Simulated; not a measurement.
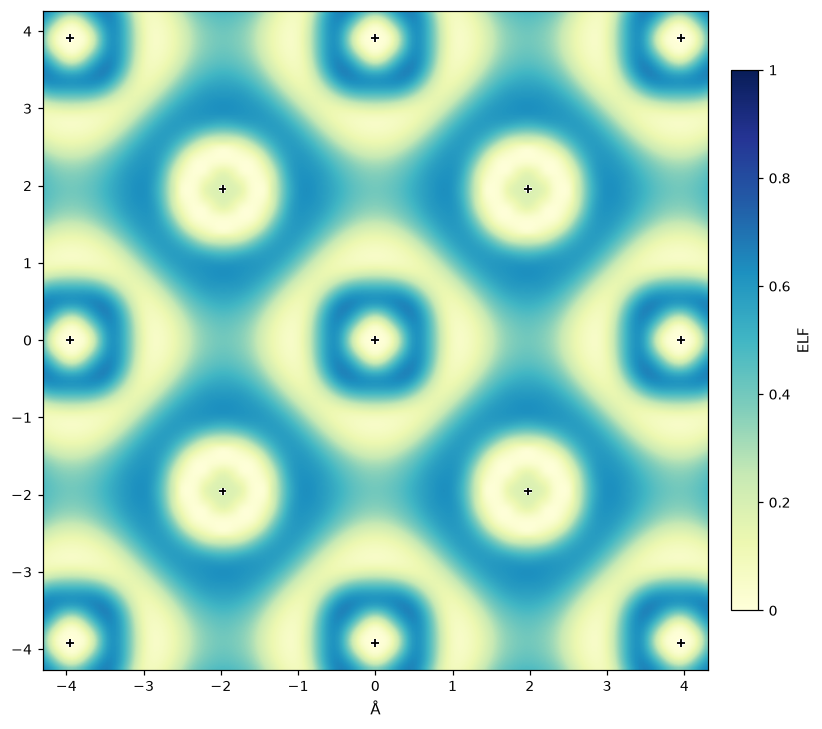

The ELF on a plane through atoms (crosses mark nuclei in the plane).

All numbers below come from an electronic-structure code, Kohn-Sham DFT of a periodic cell, PBEsol, built-in PAW.

Candidates:
A. TiAl3, a = 3.96 Å, b = 3.96 Å, c = 3.92 Å, α = 90.00°, β = 90.00°, γ = 90.00°. Space group P4/mmm; a cell that goes back to a database of computed crystals (as listed there, or changed since), not necessarily the ambient phase.
B. TiO, a = 2.78 Å, b = 2.78 Å, c = 2.79 Å, α = 90.00°, β = 90.00°, γ = 120.00°. Space group P-6m2.

### Which candidate gave the map?

Candidate A: TiAl3 on the (100) plane of the conventional cell, which holds Ti and Al. Ti–Al (2.78 Å): the ELF is about 0.35 at the midpoint.

Of two timed runs behind this, the shorter took 0.81 s of wall time and the longer 13 s, on 2 threads of Intel Xeon 6975P-C (Granite Rapids) or Intel Xeon Platinum 8259CL (Skylake/Cascade Lake). Shared hosts; development build.
